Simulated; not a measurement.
System: ThNi2B2C.

Input

```
crystal:
  lattice:
    - [-1.8489678353, 1.8489678353, 5.0765614513]
    - [1.8489678353, -1.8489678353, 5.0765614513]
    - [1.8489678353, 1.8489678353, -5.0765614513]
  atoms:
    - { symbol: B, position: [0.1486217128, 0.1486217128, 0.0] }
    - { symbol: B, position: [0.8513782872, 0.8513782872, 0.0] }
    - { symbol: C, position: [0.0, 0.0, 0.0] }
    - { symbol: Ni, position: [0.75, 0.25, 0.5], spin: 0.8 }
    - { symbol: Ni, position: [0.25, 0.75, 0.5], spin: 0.8 }
    - { symbol: Th, position: [0.5, 0.5, 0.0] }
basis:
  ecutwfc: 500
  ecutrho_ratio: 4
kpoints:
  mp_grid: { grid: [12, 12, 12] }
hamiltonian:
  xc: r2scan
scf:
  occupations: { method: gaussian, width: 0.05 }
output:
  forces: true
  stress: true
  eigenvalues: true
  populations: true
  hubbard: { sites: [{ species: Th, l: f }] }
  write_density: true
  write_potential: true
  elf: true
  volumetric_format: npy
magnetization:
  spin_polarized: true
```

Run with:

```sh
dft run input.yaml --threads 4 --pin off --max-ram 6144MiB --backend cpu --events-out ev --progress --plain --runs-dir out
```

Below, planes, directions and counts refer to the conventional cell (a = 3.70 Å, b = 3.70 Å, c = 10.15 Å, α = 90.00°, β = 90.00°, γ = 90.00°).

Space group I4/mmm; a structure from a database of computed crystals, not necessarily the ambient phase; started from the ThNi2B2C prototype, which need not be the ambient phase; the program warned that a starting moment wasn't kept; spin-polarised, but the moments vanished.

Level of theory: DFT r2SCAN, scalar-relativistic, plane waves, PAW.

Question: What will maps of the valence pseudo-density and electron localisation function show?

Answer: B–C (1.51 Å): the density is about 1.4 e/Å³ at the midpoint; the ELF peaks at about 0.85 between the atoms.
Ni–B (2.12 Å): ρ at the midpoint is about 0.53 e/Å³; the ELF peaks at about 0.70 in the valence shell of B, 0.7 Å from its nucleus, and is about 0.35 at the midpoint.

Question: Metal or insulator at this level of theory?

Answer: It has no gap at the Fermi level at this level of theory.

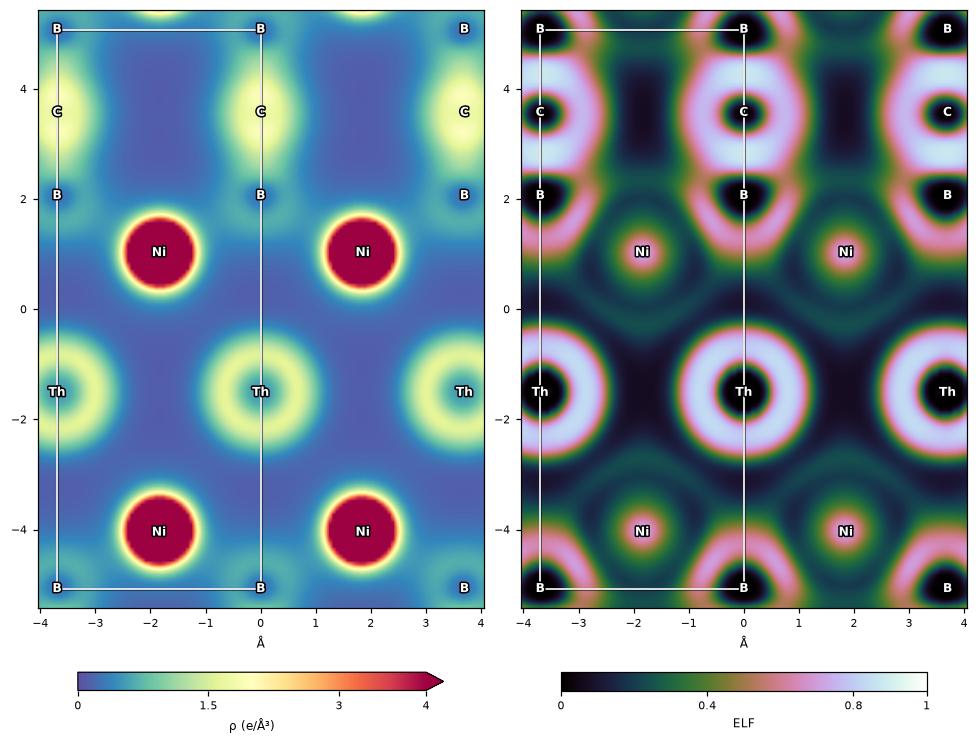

Computed valence pseudo-density and electron localisation function on the (100) plane of the conventional cell, in this order. 

Core electrons are frozen (PAW), and the valence fields are smoothed inside the atomic spheres.

The r2SCAN single point behind this (6 atoms in its input) took 68 s (wall time) on 4 threads of Arm Neoverse V2, with a peak memory of 1.4 GiB. The host was shared with other jobs. The program was a development build.
